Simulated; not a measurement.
Input structure:

```cif
data_structure
_symmetry_space_group_name_H-M 'P 1'
_symmetry_Int_Tables_number 1
_cell_length_a 2.7258
_cell_length_b 2.7258
_cell_length_c 4.1771
_cell_angle_alpha 90.000
_cell_angle_beta 90.000
_cell_angle_gamma 90.000
_cell_volume 31.04
loop_
_atom_site_label
_atom_site_type_symbol
_atom_site_fract_x
_atom_site_fract_y
_atom_site_fract_z
_atom_site_occupancy
Al1 Al 0.00000 0.00000 0.00000 1
Al2 Al 0.50000 0.50000 0.50000 1
```

### Before looking at a picture, describe the arrangement of atoms.

The element is aluminium. Space group I4/mmm (No. 139), lattice body-centred tetragonal. The cell holds two atoms. Around each Al lie twelve Al in a cuboctahedral arrangement at 2.73 to 2.84 Å. The bonds build a three-dimensional framework.

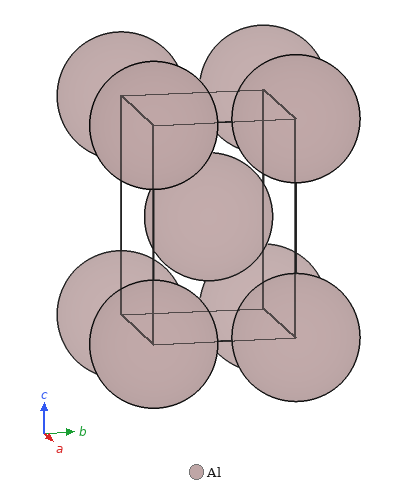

The figure gives a space-filling picture of the atoms, viewed slightly off an axis. The lines enclose the conventional unit cell; boundary atoms appear with their images. Colours: aluminium light grey.

Origin of the cell: a structure based on an entry of the Materials Project. It was relaxed with DFT r2SCAN, scalar-relativistic, plane waves, PAW under a constraint or pressure on the cell, so some stress remains.

The r2SCAN cell relaxation behind this (2 atoms in its input) needed 5.4 s of wall time on 8 threads of Arm Neoverse V1, with a peak memory of 0.56 GiB. Command: `dft run input.yaml --threads 8 --pin off --max-ram 20480MiB --backend cpu --events-out ev --progress --plain --runs-dir out`. The host was shared, and the program was a development build.
